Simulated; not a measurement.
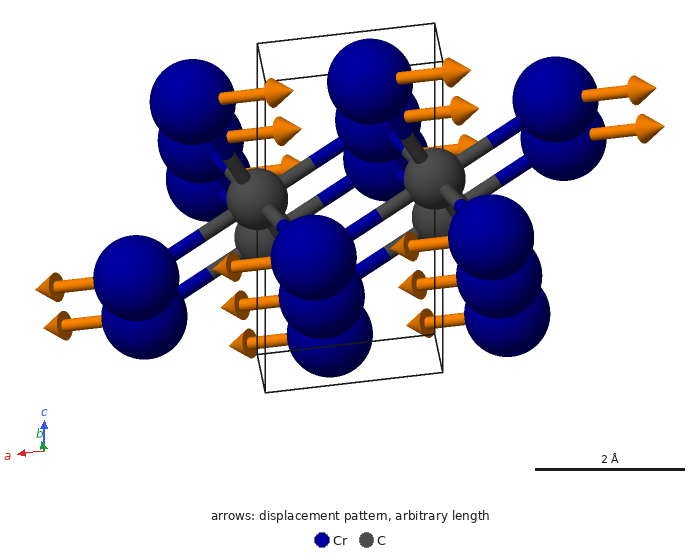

One vibrational mode of crystalline Cr2C at the zone centre. Displacements are drawn as orange arrows; their common scale and sign are arbitrary. The picture is a ball-and-stick view of the cell of the calculation, seen from a free direction.

The calculation used DFT PBE, scalar-relativistic, plane waves, PAW. (plane-wave cutoff 420 eV; k-point mesh 18 × 18 × 12; occupations fermi dirac; smearing width 0.15 eV; no spin polarisation)

The frequencies depend somewhat on the k-mesh and the smearing.

Give the symmetry, activity and frequency of this mode.

Answer. This is the E_g mode (doubly degenerate; one member of the set is drawn) at 250 cm⁻¹, the lowest optical level, Raman-active by symmetry. The C atoms stay at rest; all motion is along a; atoms of one kind move against one another, with no net shift of their sublattice.

Limits of the set-up: an element that often carries a moment was run without spin polarisation.

Time and hardware: the PBE phonon run behind this took 13 min of wall time on one thread of AMD EPYC (Zen 3), with a peak memory of 1.9 GiB. The host was shared, so the time is rough. The program was a development build.
